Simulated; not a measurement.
Given this structure:

```yaml
crystal:
  lattice:
    - [4.96204, 0.00000, 0.00000]
    - [0.00000, 4.96204, 0.00000]
    - [0.00000, 0.00000, 5.17778]
  atoms:
    - { symbol: K, position: [0.00000, 0.00000, 0.00000] }
    - { symbol: Ca, position: [0.50000, 0.50000, 0.50000] }
    - { symbol: Cl, position: [0.00000, 0.50000, 0.50000] }
    - { symbol: Cl, position: [0.50000, 0.00000, 0.50000] }
    - { symbol: Cl, position: [0.50000, 0.50000, 0.00000] }
```

What crystal do these data define?

The structure is one of KCaCl₃. Its lattice is primitive tetragonal, its space group P4/mmm (No. 123). Counting shared atoms by their share gives 1 K, 1 Ca, 3 Cl, or 5 atoms. Around each K lie twelve Cl in a cuboctahedral arrangement at 3.51 to 3.59 Å. The Ca atoms are each bonded to six Cl in an octahedral arrangement at 2.48 to 2.59 Å. Cl is linked to four K and two Ca in a distorted octahedral arrangement (3.51 to 3.59 Å to K, 2.48 to 2.59 Å to Ca). The bonds build a three-dimensional framework.

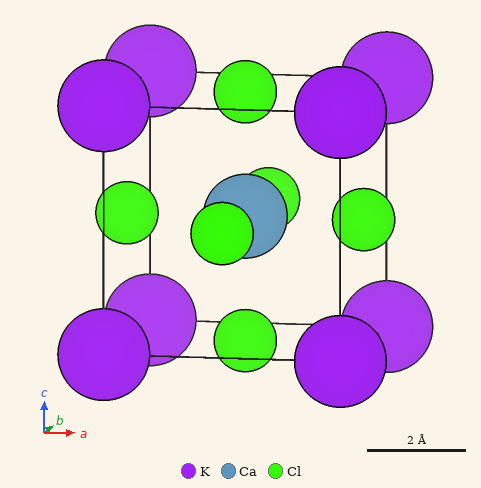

Structure drawing (spheres-only), viewed slightly off an axis. The parallelepiped is the conventional unit cell. Colours: potassium purple, calcium blue, chlorine green.

The structure was taken from a structure listed in the Materials Project. The cell was then strained or its atoms displaced on purpose. A calculation with the program used it as input.

At this level of theory the cell isn't at rest (compressed, at 4 GPa), so its distances can differ from those at equilibrium, the more so the softer the solid.

Run time: the LDA single point behind this (5 atoms in its input) took 3.5 s on one thread (processor not recorded). The program was a development build.
